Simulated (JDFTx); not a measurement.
Re: band-structure run

- system: Re (P6₃/mmc, 2 atoms in the cell)
- method: Kohn-Sham DFT of a periodic cell, PBE, spin-orbit coupling, PseudoDojo-FR-PBE-0.4-standard, no spin polarisation (JDFTx 1.7.0 (patched build))

The structure derives from an entry of the Crystallography Open Database.

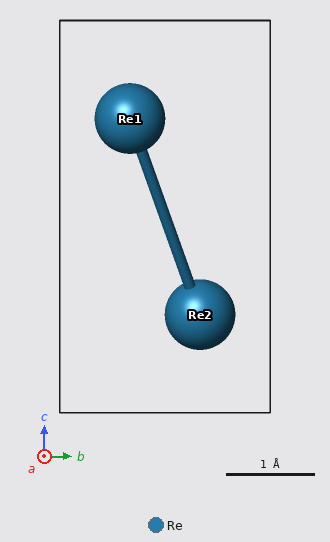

**Figure 1.** The structure (ball-and-stick view of the cell of the calculation, along the a axis; atoms are numbered from 1 in the order of the input). An atom can appear more than once, as a periodic image. Near neighbours in the periodic cell (some may lie outside the picture): Re has 12 Re at 2.74 to 2.76 Å.

**Input**
```
include Re.lattice
coords-type Lattice
include Re.ionpos

ion-species pseudo/Re.upf
elec-cutoff 37 296
elec-ex-corr gga-PBE
elec-smearing Fermi 0.0018374661
elec-n-bands 44
spintype spin-orbit
electronic-minimize nIterations 30 energyDiffThreshold 1e-06
davidson-band-ratio 1.3
forces-output-coords Cartesian
include path.kpoints
symmetries none
fix-electron-density run.$VAR

dump-name bands.$VAR
dump End Ecomponents EigStats BandEigs Kpoints Forces
```

**File Re.lattice**
```
lattice \
    5.2171558849    -2.6085779424     0.0000000000 \
    0.0000000000     4.5181895319     0.0000000000 \
    0.0000000000     0.0000000000     8.4247770088
```

**File Re.ionpos**
```
ion Re     0.6666666667     0.3333333333     0.7500000000 1
ion Re     0.3333333333     0.6666666667     0.2500000000 1
```

**File path.kpoints**
```
kpoint +0.0000000000 +0.0000000000 +0.0000000000 0.020000000000
kpoint +0.0833333333 +0.0000000000 +0.0000000000 0.020000000000
kpoint +0.1666666667 +0.0000000000 +0.0000000000 0.020000000000
kpoint +0.2500000000 +0.0000000000 +0.0000000000 0.020000000000
kpoint +0.3333333333 +0.0000000000 +0.0000000000 0.020000000000
kpoint +0.4166666667 +0.0000000000 +0.0000000000 0.020000000000
kpoint +0.5000000000 +0.0000000000 +0.0000000000 0.020000000000
kpoint +0.4444444444 +0.1111111111 +0.0000000000 0.020000000000
kpoint +0.3888888889 +0.2222222222 +0.0000000000 0.020000000000
kpoint +0.3333333333 +0.3333333333 +0.0000000000 0.020000000000
kpoint +0.2916666667 +0.2916666667 +0.0000000000 0.020000000000
kpoint +0.2500000000 +0.2500000000 +0.0000000000 0.020000000000
kpoint +0.2083333333 +0.2083333333 +0.0000000000 0.020000000000
kpoint +0.1666666667 +0.1666666667 +0.0000000000 0.020000000000
kpoint +0.1250000000 +0.1250000000 +0.0000000000 0.020000000000
kpoint +0.0833333333 +0.0833333333 +0.0000000000 0.020000000000
kpoint +0.0416666667 +0.0416666667 +0.0000000000 0.020000000000
kpoint +0.0000000000 +0.0000000000 +0.0000000000 0.020000000000
kpoint +0.0000000000 +0.0000000000 +0.1666666667 0.020000000000
kpoint +0.0000000000 +0.0000000000 +0.3333333333 0.020000000000
kpoint +0.0000000000 +0.0000000000 +0.5000000000 0.020000000000
kpoint +0.0714285714 +0.0000000000 +0.5000000000 0.020000000000
kpoint +0.1428571429 +0.0000000000 +0.5000000000 0.020000000000
kpoint +0.2142857143 +0.0000000000 +0.5000000000 0.020000000000
kpoint +0.2857142857 +0.0000000000 +0.5000000000 0.020000000000
kpoint +0.3571428571 +0.0000000000 +0.5000000000 0.020000000000
kpoint +0.4285714286 +0.0000000000 +0.5000000000 0.020000000000
kpoint +0.5000000000 +0.0000000000 +0.5000000000 0.020000000000
kpoint +0.4583333333 +0.0833333333 +0.5000000000 0.020000000000
kpoint +0.4166666667 +0.1666666667 +0.5000000000 0.020000000000
kpoint +0.3750000000 +0.2500000000 +0.5000000000 0.020000000000
kpoint +0.3333333333 +0.3333333333 +0.5000000000 0.020000000000
kpoint +0.2962962963 +0.2962962963 +0.5000000000 0.020000000000
kpoint +0.2592592593 +0.2592592593 +0.5000000000 0.020000000000
kpoint +0.2222222222 +0.2222222222 +0.5000000000 0.020000000000
kpoint +0.1851851852 +0.1851851852 +0.5000000000 0.020000000000
kpoint +0.1481481481 +0.1481481481 +0.5000000000 0.020000000000
kpoint +0.1111111111 +0.1111111111 +0.5000000000 0.020000000000
kpoint +0.0740740741 +0.0740740741 +0.5000000000 0.020000000000
kpoint +0.0370370370 +0.0370370370 +0.5000000000 0.020000000000
kpoint +0.0000000000 +0.0000000000 +0.5000000000 0.020000000000
kpoint +0.5000000000 +0.0000000000 +0.5000000000 0.020000000000
kpoint +0.5000000000 +0.0000000000 +0.3750000000 0.020000000000
kpoint +0.5000000000 +0.0000000000 +0.2500000000 0.020000000000
kpoint +0.5000000000 +0.0000000000 +0.1250000000 0.020000000000
kpoint +0.5000000000 +0.0000000000 +0.0000000000 0.020000000000
kpoint +0.3333333333 +0.3333333333 +0.0000000000 0.020000000000
kpoint +0.3333333333 +0.3333333333 +0.1666666667 0.020000000000
kpoint +0.3333333333 +0.3333333333 +0.3333333333 0.020000000000
kpoint +0.3333333333 +0.3333333333 +0.5000000000 0.020000000000
```

Run on 1 thread of Arm Neoverse V2, 24 GiB of memory available, shared host.

Command:
```bash
jdftx -c 1 -i bands.in -o bands.out
```

**The program's output**
```
*************** JDFTx 1.7.0 (patched build) ***************

Input parsed successfully to the following command list (including defaults):
[... the input with its defaults ...]

---------- Initializing the Grid ----------
R =
[      5.21716     -2.60858            0  ]
[            0      4.51819            0  ]
[            0            0      8.42478  ]
unit cell volume = 198.59
G =
[    1.20433   0.695321         -0  ]
[          0    1.39064          0  ]
[          0         -0   0.745798  ]
Minimum fftbox size, Smin = [  44  44  68  ]
Chosen fftbox size, S = [  48  48  70  ]

---------- Initializing tighter grid for wavefunction operations ----------
R =
[      5.21716     -2.60858            0  ]
[            0      4.51819            0  ]
[            0            0      8.42478  ]
unit cell volume = 198.59
G =
[    1.20433   0.695321         -0  ]
[          0    1.39064          0  ]
[          0         -0   0.745798  ]
Minimum fftbox size, Smin = [  32  32  48  ]
Chosen fftbox size, S = [  32  32  48  ]

---------- Exchange Correlation functional ----------
Initalized PBE GGA exchange.
Initalized PBE GGA correlation.

---------- Setting up pseudopotentials ----------
Width of ionic core gaussian charges (only for fluid interactions / plotting) set to 0

Reading pseudopotential file 'pseudo/Re.upf':
  'Re' pseudopotential, 'PBE' functional
  Generated using ONCVPSP code by D. R. Hamann
  15 valence electrons, 6 orbitals, 14 projectors, 1001 radial grid points, with lMax = 3
    5S    l: 0   occupation:  2.0   eigenvalue: -3.125606
    5P    l: 1   occupation:  4.0   eigenvalue: -1.615489
    5P    l: 1   occupation:  2.0   eigenvalue: -2.018984
    5D    l: 2   occupation:  3.0   eigenvalue: -0.184797
    5D    l: 2   occupation:  2.0   eigenvalue: -0.217213
    6S    l: 0   occupation:  2.0   eigenvalue: -0.218634
  Core radius for overlap checks: 2.00 bohrs.

Initialized 1 species with 2 total atoms.

Folded 50 k-points by 1x1x1 to 50 k-points.

---------- Setting up k-points, bands, fillings ----------
No reducable k-points.
Computing the number of bands and number of electrons
Calculating initial fillings.
nElectrons:  30.000000   nBands: 44   nStates: 50

----- Setting up reduced wavefunction bases (one per k-point) -----
average nbasis = 2134.980 , ideal nbasis = 2134.781

---------- Setting up ewald sum ----------
Optimum gaussian width for ewald sums = 2.073595 bohr.
Real space sum over 1521 unit cells with max indices [  6  6  4  ]
Reciprocal space sum over 2057 terms with max indices [  5  5  8  ]

---------- Allocating electronic variables ----------
Reading n from file 'run.n' ... done
Initializing wave functions:  linear combination of atomic orbitals
Note: number of bands (44) exceeds available atomic orbitals (40)

----------- Band structure minimization -------------
Minimization will be done independently for each quantum number.

---- Minimization of quantum number:     0  [ +0.0000000 +0.0000000 +0.0000000 ]  0.020000000 ----
BandDavidson: Iter:   0  Eband: +0.218767813874322
BandDavidson: Iter:   1  Eband: +0.198840901319098  dEband: -1.992691e-02
BandDavidson: Iter:   2  Eband: +0.191290736814174  dEband: -7.550165e-03
BandDavidson: Iter:   3  Eband: +0.190894319230437  dEband: -3.964176e-04
[... 574 lines of inner loops ...]
BandDavidson: Iter:   6  Eband: +0.212771556279939  dEband: -1.860586e-06
BandDavidson: Iter:   7  Eband: +0.212770998425699  dEband: -5.578542e-07
BandDavidson: Converged (dEband<1.000000e-06)
	FillingsUpdate:  mu: +0.888508538  nElectrons: 30.000000
WARNING: these k-points are no uniform mesh, so that mu and the fillings of partly filled bands are only those of these points: take mu from the calculation that made the density or potential.

Dumping 'bands.eigStats' ...
	eMin: -2.037768 at state 17 ( [ +0.000000 +0.000000 +0.000000 ] spin 0 )
	HOMO: +0.887333 at state 34 ( [ +0.222222 +0.222222 +0.500000 ] spin 0 )
	mu  : +0.888509
	LUMO: +0.889442 at state 46 ( [ +0.333333 +0.333333 +0.000000 ] spin 0 )
	eMax: +1.472800 at state 14 ( [ +0.125000 +0.125000 +0.000000 ] spin 0 )
	HOMO-LUMO gap: +0.002109
	Optical gap  : +0.008051 at state 35 ( [ +0.185185 +0.185185 +0.500000 ] spin 0 )
Done!
```

**Results in brief**

- outcome: converged
- space group (tolerance 0.01 Å): P6₃/mmc (194)
- electrons treated: 30
- gap on the band path: 0.00 eV
- wall time: 64 s
- peak memory: 0.22 GiB
